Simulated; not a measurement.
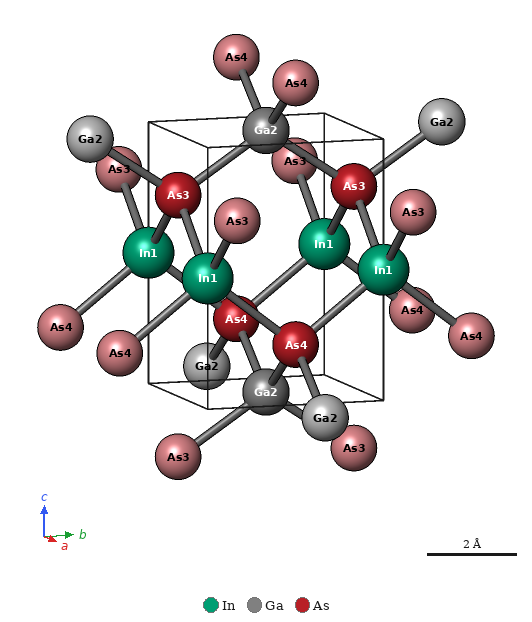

Figure 1. The input geometry of the first run (ball-and-stick view of the cell of the calculation, seen slightly off an axis; neighbours outside the cell are drawn fainter; atoms are numbered from 1 in the order of the input).

## Two runs on InGaAs₂

System: InGaAs₂ (P-4m2, 4 atoms in the cell).
Method of the first run: DFT PBE, scalar-relativistic, plane waves, PAW, no spin polarisation.

The structure derives from a Materials Project entry. Text and figures count atoms from 1; the logs count them from 0 in places.

**The input, the first run**
```yaml
crystal:
  lattice:
    - [4.2090815501, 0.0, 0.0]
    - [0.0, 4.2090815501, 0.0]
    - [0.0, 0.0, 5.9997409557]
  atoms:
    - { symbol: In, position: [0.0, 0.0, 0.5] }
    - { symbol: Ga, position: [0.5, 0.5, 0.0] }
    - { symbol: As, position: [0.5, 0.0, 0.7692714417] }
    - { symbol: As, position: [0.0, 0.5, 0.2307285583] }
basis:
  ecutwfc: 420
kpoints:
  mp_grid: { grid: [8, 8, 6] }
hamiltonian:
  xc: pbe
scf:
  occupations: { method: gaussian, width: 0.15 }
output:
  forces: true
  stress: true
  eigenvalues: true
```

Command:
```bash
dft run input.yaml --threads 1 --pin off --max-ram 2560MiB --backend cpu --events-out ev --progress --plain --runs-dir out
```

Hardware: 1 thread of Arm Neoverse V1, 24 GiB of memory available, shared host.

**Output, shortened to warnings, some set-up lines, iterations and results (the first run)**
```
Basis set: ecut = 420 eV, 2065 PW (Γ), exchange–correlation on 60×60×90 points (8 copies of the dense FFT grid, shifted against one another)
Symmetry: 8 space group operations
k-points: 60 of 384 (time reversal used)
Initial density: superposition of atomic densities (neutral atoms: chi_scale 0, normalization atom), corrected by the library's trained network
[...]
SCF iter   1: F=—  HF=-19094.251062 eV  |F-HF|=—  |Δ(HF+E_count)|=         —  Δρ=2.05e-3  dr2=9.75e-3  ethr=1.77e-3  ⟨swp⟩=5.8  Hψ=7871  notcnv=0
SCF iter   2: F=—  HF=-19094.246812 eV  |F-HF|=—  |Δ(HF+E_count)|=   4.25e-3  Δρ=1.07e-3  dr2=1.93e-3  ethr=1.74e-5  ⟨swp⟩=2.0  Hψ=3222  notcnv=0
SCF iter   3: F=—  HF=-19094.246588 eV  |F-HF|=—  |Δ(HF+E_count)|=   2.23e-4  Δρ=4.44e-4  dr2=2.67e-4  ethr=3.45e-6  ⟨swp⟩=2.0  Hψ=3018  notcnv=0
SCF iter   4: F=—  HF=-19094.246545 eV  |F-HF|=—  |Δ(HF+E_count)|=   4.31e-5  Δρ=2.03e-4  dr2=6.95e-5  ethr=4.77e-7  ⟨swp⟩=2.0  Hψ=3010  notcnv=0
SCF iter   5: F=—  HF=-19094.246603 eV  |F-HF|=—  |Δ(HF+E_count)|=   5.81e-5  Δρ=8.69e-5  dr2=1.39e-5  ethr=1.24e-7  ⟨swp⟩=2.6  Hψ=2814  notcnv=0
SCF iter   6: F=—  HF=-19094.246622 eV  |F-HF|=—  |Δ(HF+E_count)|=   1.87e-5  Δρ=2.59e-5  dr2=7.92e-7  ethr=2.48e-8  ⟨swp⟩=2.0  Hψ=3018  notcnv=0
SCF iter   7: F=—  HF=-19094.246623 eV  |F-HF|=—  |Δ(HF+E_count)|=   1.02e-6  Δρ=1.14e-5  dr2=1.15e-7  ethr=1.42e-9  ⟨swp⟩=2.0  Hψ=3618  notcnv=0
SCF iter   8: F=-19094.246623 eV  HF=-19094.246623 eV  |F-HF|=8.00e-9  |Δ(HF+E_count)|=   2.50e-7  Δρ=2.71e-6  dr2=7.83e-9  ethr=1.79e-10  ⟨swp⟩=7.2  Hψ=8772  notcnv=0
SCF 1 converged in 8 iterations: F = -19094.246623 eV  dr2 = 7.83e-9
SCF converged after 8 iterations
Free energy (F): -19094.246623 eV
Harris-Foulkes:  -19094.246623 eV  (|F-HF|=8.00e-9)
Internal energy: -19094.245778 eV  (E = F + TS)
E sigma→0 (E₀):  -19094.246201 eV
Entropy (-TS):   -0.000846 eV (-0.211 meV/atom)
Fermi energy:    7.383090 eV
--- Per-component energies (eV) ---
  E_band       = -660.012213
  E_kinetic    = 563.427182
  E_local      = -7389.685427  (includes V_loc(G=0)·N_el)
  E_nonlocal   = -549.093318
  E_hartree    = 3640.946225
  E_xc         = -441.602316
  E_vxc        = -314.198949  (∫ρ·V_xc dr)
  E_paw        = -9815.195344  (= ΣΔE_a)
  E_vpaw       = -252.349148  (= ΣTr[D̂ρ^β])
  E_aug_tail   = -0.000064  (compensation charges beyond the density's cutoff)
  E_ewald      = -5103.042715
  E_smearing   = -0.000846  (= −TS)
  E_closure    = -0.000000  (closes the sum)
  Σ components = -19094.246623   (vs F -19094.246623, Δ=0.00e0)
--- Forces (eV/Å), atoms counted from 1 ---
  atom   1  In     0.00000000     0.00000000     0.00000000
  atom   2  Ga     0.00000000     0.00000000     0.00000000
  atom   3  As    -0.00000000     0.00000000     0.00469507
  atom   4  As    -0.00000000     0.00000000    -0.00469507
  max |Σ_I F_I| component: 7.46e-17 eV/Å
--- Stress (GPa, compression-positive) ---
        0.016681       0.000000      -0.000000
        0.000000       0.016681       0.000000
       -0.000000       0.000000      -0.019164
  P = ⅓ Tr σ = 0.0047 GPa (0.047 kbar)
```

The second run used a changed input.

**The two runs side by side**

| quantity | the first run | the second run |
| --- | --- | --- |
| outcome | converged | converged |
| free energy per atom (eV) | −4773.5617 | −4773.4883 |
| energy per atom, smearing taken to zero (eV) | −4773.5616 | −4773.4870 |
| gap on the mesh (eV) | 0.00 | 0.00 |
| pressure (GPa) | 0.00 | 1.01 |
| largest force (eV/Å) | 0.005 | 0.124 |
| SCF iterations | 8 | 6 |
| irreducible k-points | 60 | 6 |
| plane waves at Γ | 2065 | 2065 |
| wall time (shared host) | 22 s | 2.4 s |

Which change of the input explains these differences?

The change (lines with − go, lines with + come):
```diff
-  mp_grid: { grid: [8, 8, 6] }
+  mp_grid: { grid: [3, 3, 2] }
```

The free energy of the second run is 73.3 meV per atom higher, which measures how much it depends on this numerical setting. The pressure goes from 0.00 to 1.01 GPa. The largest force goes from 0.005 to 0.124 eV/Å. The SCF takes 6 iterations against 8. The irreducible k-points go from 60 to 6. On the same kind of shared host the second run took about 0.11 times as long.

**Output, shortened to warnings, some set-up lines, iterations and results (the second run)**
```
Basis set: ecut = 420 eV, 2065 PW (Γ), exchange–correlation on 60×60×90 points (8 copies of the dense FFT grid, shifted against one another)
Symmetry: 8 space group operations
k-points: 6 of 18
Initial density: superposition of atomic densities (neutral atoms: chi_scale 0, normalization atom), corrected by the library's trained network
[...]
SCF iter   1: F=—  HF=-19093.956653 eV  |F-HF|=—  |Δ(HF+E_count)|=         —  Δρ=2.28e-3  dr2=7.25e-3  ethr=1.77e-3  ⟨swp⟩=5.8  Hψ=790  notcnv=0
SCF iter   2: F=—  HF=-19093.954834 eV  |F-HF|=—  |Δ(HF+E_count)|=   1.82e-3  Δρ=1.50e-3  dr2=2.99e-3  ethr=1.30e-5  ⟨swp⟩=2.0  Hψ=361  notcnv=0
SCF iter   3: F=—  HF=-19093.953516 eV  |F-HF|=—  |Δ(HF+E_count)|=   1.32e-3  Δρ=4.10e-4  dr2=2.08e-4  ethr=5.35e-6  ⟨swp⟩=2.0  Hψ=302  notcnv=0
SCF iter   4: F=—  HF=-19093.953365 eV  |F-HF|=—  |Δ(HF+E_count)|=   1.52e-4  Δρ=1.04e-4  dr2=9.44e-6  ethr=3.72e-7  ⟨swp⟩=2.0  Hψ=302  notcnv=0
SCF iter   5: F=—  HF=-19093.953387 eV  |F-HF|=—  |Δ(HF+E_count)|=   2.28e-5  Δρ=2.22e-5  dr2=3.47e-7  ethr=1.69e-8  ⟨swp⟩=2.0  Hψ=302  notcnv=0
SCF iter   6: F=-19093.953388 eV  HF=-19093.953388 eV  |F-HF|=9.41e-9  |Δ(HF+E_count)|=   4.36e-7  Δρ=5.19e-6  dr2=2.22e-8  ethr=1.79e-10  ⟨swp⟩=7.2  Hψ=809  notcnv=0
SCF 1 converged in 6 iterations: F = -19093.953388 eV  dr2 = 2.22e-8
SCF converged after 6 iterations
Free energy (F): -19093.953388 eV
Harris-Foulkes:  -19093.953388 eV  (|F-HF|=9.41e-9)
Internal energy: -19093.942670 eV  (E = F + TS)
E sigma→0 (E₀):  -19093.948029 eV
Entropy (-TS):   -0.010717 eV (-2.679 meV/atom)
Fermi energy:    7.340572 eV
--- Per-component energies (eV) ---
  E_band       = -657.857163
  E_kinetic    = 564.186010
  E_local      = -7391.590633  (includes V_loc(G=0)·N_el)
  E_nonlocal   = -549.378203
  E_hartree    = 3642.514823
  E_xc         = -441.941105
  E_vxc        = -314.599835  (∫ρ·V_xc dr)
  E_paw        = -9814.690784  (= ΣΔE_a)
  E_vpaw       = -251.500893  (= ΣTr[D̂ρ^β])
  E_aug_tail   = -0.000063  (compensation charges beyond the density's cutoff)
  E_ewald      = -5103.042715
  E_smearing   = -0.010717  (= −TS)
  E_closure    = 0.000000  (closes the sum)
  Σ components = -19093.953388   (vs F -19093.953388, Δ=0.00e0)
--- Forces (eV/Å), atoms counted from 1 ---
  atom   1  In    -0.00000000     0.00000000     0.00000000
  atom   2  Ga    -0.00000000     0.00000000     0.00000000
  atom   3  As     0.00000000     0.00000000     0.12419018
  atom   4  As    -0.00000000     0.00000000    -0.12419018
  max |Σ_I F_I| component: 9.31e-25 eV/Å
--- Stress (GPa, compression-positive) ---
        1.716862       0.000000       0.000000
        0.000000       1.716862       0.000000
        0.000000       0.000000      -0.416953
  P = ⅓ Tr σ = 1.0056 GPa (10.056 kbar)
```

For the second run: These settings are looser than, or depart from, a standard set-up, so the numbers are not reference values for this system.
